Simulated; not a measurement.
# Single-point calculation of Li$_{2}$O

Li$_{2}$O (Fm-3m, 3 atoms in the cell), computed with DFT, r2SCAN, plane waves, PAW, no spin polarisation.

The structure derives from an entry of the Crystallography Open Database. The geometry comes from this level: r2SCAN. It belongs to a series of runs on one base structure; here: scf.occupations = methfessel_paxton 0.001.

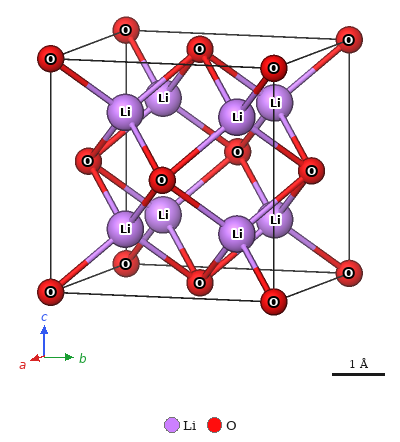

**Figure 1.** The structure as given in the input (ball-and-stick view of the cell 4 times as large as that of the calculation, set on its symmetry axes, seen slightly off an axis). An atom can appear more than once, as a periodic image.

The input:
```yaml
crystal:
  lattice:
    - [0.0, 2.2863690217, 2.2863690217]
    - [2.2863690217, 0.0, 2.2863690217]
    - [2.2863690217, 2.2863690217, 0.0]
  atoms:
    - { symbol: Li, position: [0.25, 0.25, 0.25] }
    - { symbol: Li, position: [0.75, 0.75, 0.75] }
    - { symbol: O, position: [0.0, 0.0, 0.0] }
kpoints:
  mp_grid: { grid: [6, 6, 6] }
hamiltonian:
  xc: r2scan
scf:
  occupations: { method: methfessel_paxton, width: 0.001 }
  n_extra_bands: 4
output:
  forces: true
  stress: true
  eigenvalues: true
```

Machine: 4 threads of Arm Neoverse V1, 112 GiB of memory available, shared host.

Command:
```bash
dft run input.yaml --threads 4 --pin off --max-ram 3686MiB --backend cpu --events-out ev --progress --plain --runs-dir out
```

Output:
```
scf.n_extra_bands = 4 over 6 filled bands (N_el = 12.0): the run solves 10 bands
Engine: dft, aarch64-unknown-linux-gnu
Pseudopotentials: kind: paw
Pseudopotential: Li, paw, valence charge 3, recommended cutoff 500 eV (meta_gga), Li.paw
Pseudopotential: O, paw, valence charge 6, recommended cutoff 500 eV (meta_gga), O.paw
Functional definition: r2SCAN
  parameter k0 = 0.174
  parameter k1 = 0.065
  parameter a1 = 4.9479
  exchange = r2scan_x(k0 = k0, k1 = k1, a1 = a1)
  correlation = r2scan_c
Crystal: 3 atoms, lattice volume = 23.904 Å³
Basis set: ecut = 500 eV, 609 PW (Γ), exchange–correlation on 96×96×96 points (64 copies of the dense FFT grid, shifted against one another)
Bands: 10, of which v1, the nominal top of the filled ones, is band 6 counted from 1 (5 counted from 0)
Symmetry: 48 space group operations
Space group: Fm-3m (ITA 225), of the structure as read, at distance tolerance 2.9e-5 Å
k-points: 16 of 216
Non-local potential: Li, projectors of the file, l = 0: 3, l = 1: 2, l = 2: 1
Non-local potential: O, projectors of the file, l = 0: 2, l = 1: 2, l = 2: 1
PAW form: soft (Blöchl's): semilocal exchange-correlation on the pseudo side does not see the compensation charge
PAW frozen core: O, regenerated for the run's functional (the file was generated under x = pbe(κ = 0.804, μ = 0.2195149727645171), c = pbe(β = 0.06672455060314922))
PAW one-centre angular grid: Li, 302 points (default); XC on 327 of its mesh's 2665 points in the sphere
PAW one-centre angular grid: O, 302 points (default); XC on 160 Gauss nodes
Initial density: superposition of atomic densities (neutral atoms: chi_scale 0, normalization atom), corrected by the library's trained network
Initial wavefunctions: pseudopotential atomic-orbital guess
Functional: x = r2scan, c = r2scan; τ floored in thin density (d = 2e-4 eV/Å³)
SCF iter   1: F=—  HF=-982.102868 eV  |F-HF|=—  |Δ(HF+E_count)|=         —  Δρ=6.81e-3  dr2=1.22e-2  dr2_τ=6.30e-2  ethr=1.77e-3  ⟨swp⟩=5.9  Hψ=941  notcnv=0
preconditioner: auto → none  [insulator: Δε(μ)=5.879 eV  Ē_g=17.577 eV  σ=0.001 eV  W_gap=1.00  n_scr=8 (ndim 8)  ℏωp=21.5 eV  f_vac=0.000  D(μ)=0.00/eV (n_scr^D=0)  ε∞_Penn≈2.5]
SCF iter   2: F=—  HF=-982.197149 eV  |F-HF|=—  |Δ(HF+E_count)|=   9.43e-2  S|Δr|=    0.00e0  Δρ=5.21e-3  dr2=2.22e-3  dr2_τ=6.87e-4  ethr=1.01e-4  ⟨swp⟩=3.0  Hψ=508  notcnv=0
SCF iter   3: F=—  HF=-982.196932 eV  |F-HF|=—  |Δ(HF+E_count)|=   2.17e-4  S|Δr|=    0.00e0  Δρ=1.74e-3  dr2=5.25e-4  dr2_τ=4.32e-5  ethr=1.85e-5  ⟨swp⟩=2.1  Hψ=270  notcnv=0
SCF iter   4: F=—  HF=-982.196877 eV  |F-HF|=—  |Δ(HF+E_count)|=   5.55e-5  S|Δr|=    0.00e0  Δρ=6.43e-4  dr2=4.97e-5  dr2_τ=4.76e-6  ethr=4.38e-6  ⟨swp⟩=2.0  Hψ=224  notcnv=0
SCF iter   5: F=—  HF=-982.196873 eV  |F-HF|=—  |Δ(HF+E_count)|=   3.96e-6  S|Δr|=    0.00e0  Δρ=1.44e-4  dr2=1.34e-6  dr2_τ=3.30e-7  ethr=4.14e-7  ⟨swp⟩=2.1  Hψ=226  notcnv=0
SCF iter   6: F=-982.196873 eV  HF=-982.196873 eV  |F-HF|=3.13e-8  |Δ(HF+E_count)|=   1.83e-7  S|Δr|=    0.00e0  Δρ=2.65e-5  dr2=5.10e-8  dr2_τ=8.74e-9  ethr=8.33e-10  ⟨swp⟩=2.0  Hψ=594  notcnv=0
SCF 1 converged in 6 iterations: F = -982.196873 eV  dr2 = 5.10e-8
  greatest PAW one-centre occupation: 0.999 electrons in one spin orbital (limit 2), on the Li atom at site 1 (counted from 0), in its partial waves of l = 0
```

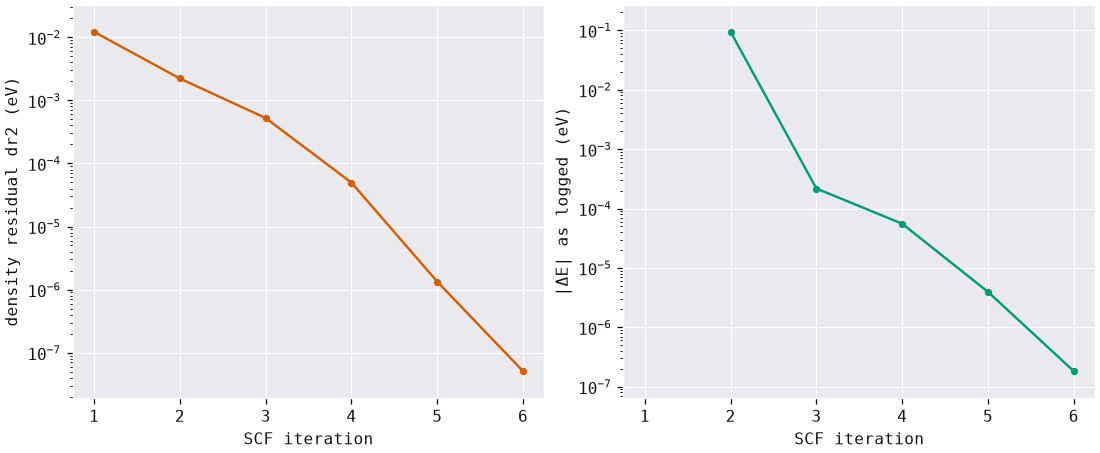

**Figure 2.** Convergence of the self-consistent field: density residual dr2 and size of the energy change against the SCF iteration. The residual falls at every step.

```
SCF converged after 6 iterations
Stability not checked: this state was not tested for a lower state beside it, because cold or Methfessel-Paxton smearing, or corrected tetrahedra, fill the levels in a way that the test cannot read (fill_not_monotonic; see scf.lower_state_search)
Free energy (F): -982.196873 eV
Harris-Foulkes:  -982.196873 eV  (|F-HF|=3.13e-8)
Internal energy: -982.196873 eV  (E = F + TS)
E sigma→0 (E₀):  -982.196873 eV
Fermi energy:    5.618371 eV
Step filling:    the computed levels leave a gap of 5.7670 eV = 5767.0 smearing widths at the electron count; against every level under it full and every level over it empty, smearing changes F+E_penalty+E_count by +0.00e0 meV and its σ→0 estimate by +0.00e0 meV
--- Per-component energies (eV) ---
  E_band       = -182.787020
  E_kinetic    = 224.593568
  E_local      = -562.302426  (includes V_loc(G=0)·N_el)
  E_nonlocal   = -18.738221
  E_hartree    = 186.529700
  E_xc         = -96.851070
  E_vxc        = -139.487075  (∫ρ·V_xc dr)
  E_paw        = -203.780559  (= ΣΔE_a)
  E_vpaw       = -68.957347  (= ΣTr[D̂ρ^β])
  E_aug_tail   = 0.000910  (compensation charges beyond the density's cutoff)
  E_vtau       = 9.042199  (kinetic-family band-sum trace: ∫τ·v_τ [+ j·A + Jᵃ·Aᵃ] dr)
  E_ewald      = -511.616835
  E_core_change = -0.031941  (= ΣΔE_core)
  E_smearing   = -0.000000  (= −TS)
  E_closure    = -0.000000  (closes the sum)
  Σ components = -982.196873   (vs F -982.196873, Δ=0.00e0)
--- Forces (eV/Å), atoms counted from 1 ---
  atom   1  Li    -0.00000000     0.00000000     0.00000000
  atom   2  Li    -0.00000000    -0.00000000    -0.00000000
  atom   3  O     -0.00000000     0.00000000     0.00000000
  max |Σ_I F_I| component: 7.40e-17 eV/Å
--- Stress (GPa, compression-positive) ---
        0.008072       0.000000      -0.000000
        0.000000       0.008072      -0.000000
        0.000000      -0.000000       0.008072
  P = ⅓ Tr σ = 0.0081 GPa (0.081 kbar)
--- Band table (eV; the first three rows and the last of 16) ---
  k-point 0: bands = ["-41.3679", "-41.0173", "-13.7176", "2.7349", "2.7349", "2.7349", "8.9384", "15.9738", "15.9738", "15.9738"]
  k-point 1: bands = ["-41.3403", "-41.0372", "-13.6662", "1.8899", "2.6112", "2.6112", "9.6561", "15.9725", "16.3163", "16.3163"]
  k-point 2: bands = ["-41.2684", "-41.0938", "-13.5555", "0.5071", "2.3834", "2.3834", "11.2894", "15.2454", "16.2744", "16.2744"]
  k-point 15: bands = ["-41.1999", "-41.1431", "-13.4408", "0.9895", "1.1480", "1.2603", "10.0025", "15.3342", "18.0345", "18.6820"]
```

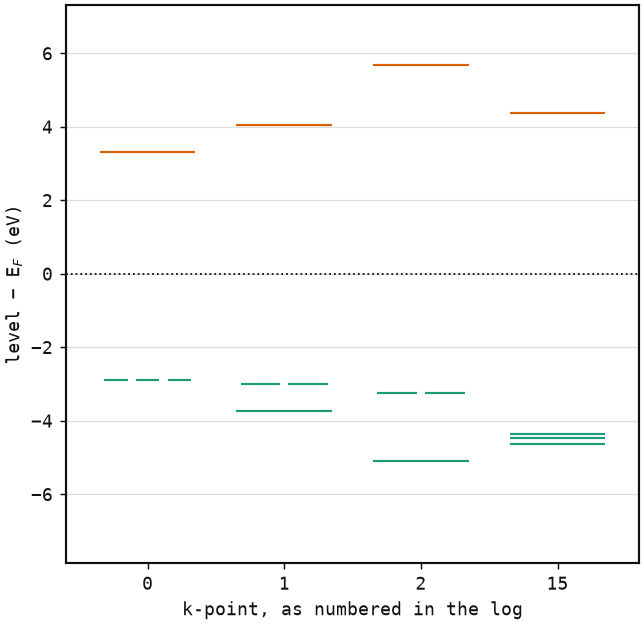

**Figure 3.** Kohn–Sham levels near the Fermi level (dotted) at the few k-points that the log prints; levels within 0.02 eV of each other stand side by side. Among these points the highest filled and lowest empty levels are 6.20 eV apart; the gap on the full mesh, 5.77 eV, has an edge at a point that isn't printed.

Key numbers:

```tsv
quantity	value
outcome	converged
space group (tolerance 0.01 Å)	Fm-3m (225)
electrons treated	12
free energy	−982.1969 eV
Fermi energy	5.618 eV
gap on the k-point mesh	5.77 eV
pressure	0.01 GPa
largest force (length of the vector)	under 0.001 eV/Å
wall time	0.59 s (CPU time 1.5 s)
peak memory	0.32 GiB
```

Remarks:

Settings chosen away from the usual ones: scf.occupations = methfessel_paxton 0.001.
